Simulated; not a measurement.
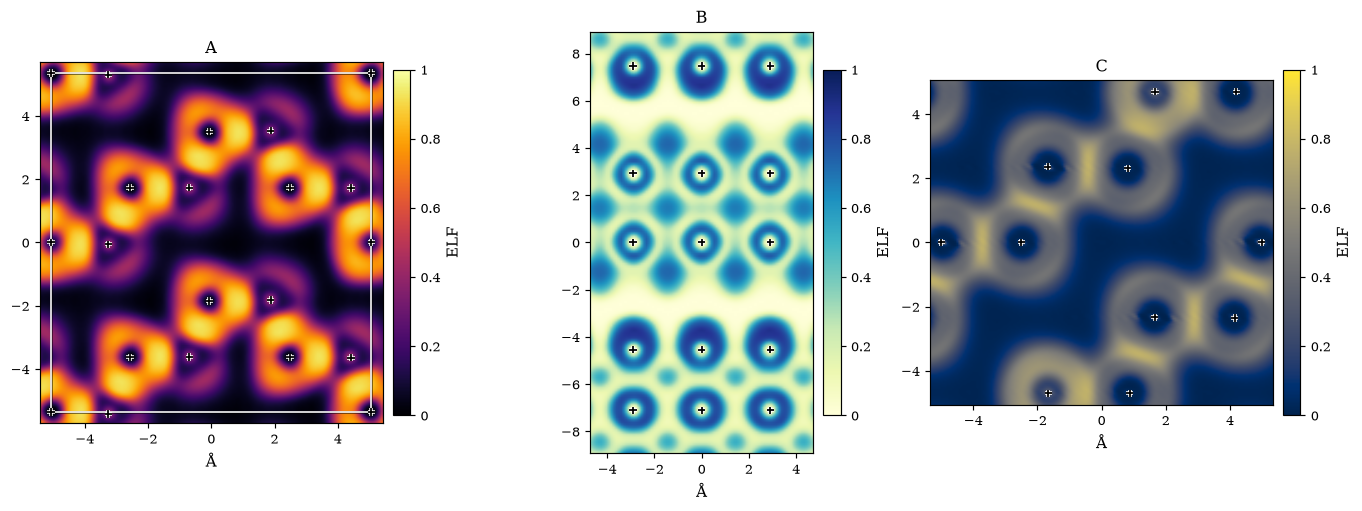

The ELF of 3 systems, each on a plane through atoms (crosses mark nuclei in the plane).

Method: DFT PBE, scalar-relativistic, plane waves, PAW.

System 1: Si15C16 (cell charge −3, with a compensating background) (cell with a defect), the (110) plane of the calculation cell. Spin-polarised.

```xyz
31
Lattice="-3.0941 -5.3592 0.0000 6.1882 0.0000 0.0000 0.0000 0.0000 10.1293" Properties=species:S:1:pos:R:3 pbc="T T T"
Si   -0.0150   -1.7958    9.4570
Si    3.0881   -1.7959    9.4570
Si   -1.5576   -4.4678    9.4570
Si    1.5364   -4.4729    9.4930
Si    4.6306   -0.9387    4.4564
Si    1.5364   -0.9001    4.4541
Si    3.1167   -3.5606    4.4563
Si   -0.0440   -3.5606    4.4564
Si    1.5363   -2.6645    6.9987
Si    0.0082   -0.0180    6.9988
Si    3.0644   -0.0181    6.9987
Si    4.6306   -2.6866    1.9341
Si    1.5364   -2.6991    1.8874
Si    6.1667   -0.0007    1.8875
Si    3.0945   -0.0007    1.8874
C     0.0854   -1.7378    7.6432
C     2.9869   -1.7378    7.6433
C    -1.5578   -4.5845    7.6433
C     1.5364   -4.4729    7.5951
C     4.6306   -0.8743    2.5197
C     1.5364   -0.9001    2.5280
C     3.0611   -3.5926    2.5196
C     0.0118   -3.5927    2.5196
C     6.1756   -0.0059    5.0674
C     3.0854   -0.0059    5.0673
C     4.6305   -2.6867    4.8636
C     1.5364   -2.6888    5.0674
C     6.1728   -0.0041    0.0140
C     3.0884   -0.0042    0.0139
C     4.6306   -2.6865    0.0278
C     1.5365   -2.6920    0.0139
```

System 2: Ge31As (cell with a defect), the (011̄) plane of the calculation cell. Computed without spin polarisation.

```
As Ge
1.0
     5.75963   -5.75963   -5.75963
    -5.75963   -5.75963    5.75963
    -5.75963    5.75963   -5.75963
As Ge
1 31
Direct
  0.25000 0.50000 0.75000
  0.25000 0.74861 0.49795
  0.25000 0.00000 0.25000
  0.99795 0.50000 0.99861
  0.25000 0.24795 0.99861
  0.99795 0.74861 0.75000
  0.00139 0.99934 0.50139
  0.75000 0.50000 0.25000
  0.00139 0.25139 0.24934
  0.75066 0.75205 0.00205
  0.75000 0.00000 0.75000
  0.49861 0.50000 0.49795
  0.74934 0.25139 0.50139
  0.50205 0.75205 0.25066
  0.50205 0.00066 0.00205
  0.49861 0.24795 0.75000
  0.99537 0.24537 0.49537
  0.99962 0.50000 0.24923
  0.99961 0.75038 0.00038
  0.74923 0.24962 0.75000
  0.99962 0.99923 0.75000
  0.74923 0.50000 0.49962
  0.75077 0.75039 0.25077
  0.50038 0.24961 0.00038
  0.75077 0.00077 0.00039
  0.50463 0.50000 0.75000
  0.50038 0.75038 0.49961
  0.25000 0.24962 0.24923
  0.50039 0.00077 0.25077
  0.25000 0.50000 0.00463
  0.25000 0.75463 0.75000
  0.25000 0.99923 0.49962
```

System 3: W2N3, the (010) plane of the conventional cell. Space group P6₃/mmc; a cell that goes back to a database of computed crystals (as listed there, or changed since), not necessarily the ambient phase.

```
CELL_PARAMETERS angstrom
2.91096 0.00000 0.00000
-1.45548 2.52097 0.00000
0.00000 0.00000 17.15500
ATOMIC_POSITIONS crystal
W 0.66667 0.33333 0.66450
W 0.33333 0.66667 0.33550
W 0.33333 0.66667 0.16450
W 0.66667 0.33333 0.83550
N 0.66667 0.33333 0.40033
N 0.33333 0.66667 0.59967
N 0.33333 0.66667 0.90033
N 0.66667 0.33333 0.09967
N 0.66667 0.33333 0.25000
N 0.33333 0.66667 0.75000
```

Q: Match each panel to its system.

A: Panel A is system 1, Si15C16: the plane holds Si and C. Si–C (1.82 Å): the ELF peaks at about 0.90 between the atoms; a shared electron pair. Panel B is system 3, W2N3: the plane holds W and N. W–W (2.91 Å): the ELF is about 0.30 at the midpoint (no localised pair shows between them). Panel C is system 2, Ge31As: the plane holds As and Ge. Ge–Ge (2.49 Å): the ELF peaks at about 0.75 between the atoms.

Wall time of the runs: PBE single point (10 atoms), 7.1 s on 2 threads; PBE relaxation (2 runs, 31 to 32 atoms), 18 to 61 s each on 4 threads. They ran on virtual AMD Turin (Zen 5). Launch command of the longest: `dft run input.yaml --threads 4 --pin off --max-ram 10240MiB --backend cpu --events-out ev --progress --plain --runs-dir out`. The times give a sense of scale, and aren't a controlled comparison. The hosts were shared with other jobs. The program was a development build.
